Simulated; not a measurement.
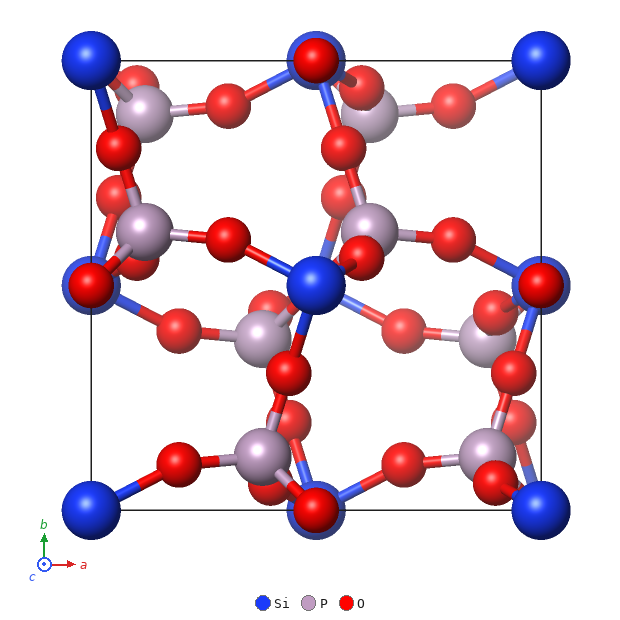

An orthographic ball-and-stick view of the structure, along the c axis. The conventional unit cell is drawn as a box.

Lattice: a = 7.734 Å, b = 7.734 Å, c = 7.734 Å, α = 90.00°, β = 90.00°, γ = 90.00°.

The composition is SiP$_{2}$O$_{7}$.

What is the coordination of P?

Answer. Four O in a tetrahedral arrangement at about 1.5 to 1.6 Å.

Describe the connectivity.

Answer. The bonds build a three-dimensional framework.

Starting structure: a structure listed in the Materials Project. Earlier steps of the study may have refined or changed the cell and positions. It went into a calculation with the program.

At this level of theory the cell isn't at rest (stretched, at -6 GPa), so its distances can differ from those at equilibrium, the more so the softer the solid.

Cost: the run behind this (40 atoms in its input) took 84 s of wall time on one thread of Arm Neoverse V1. The host was shared with other jobs. The program was a development build.
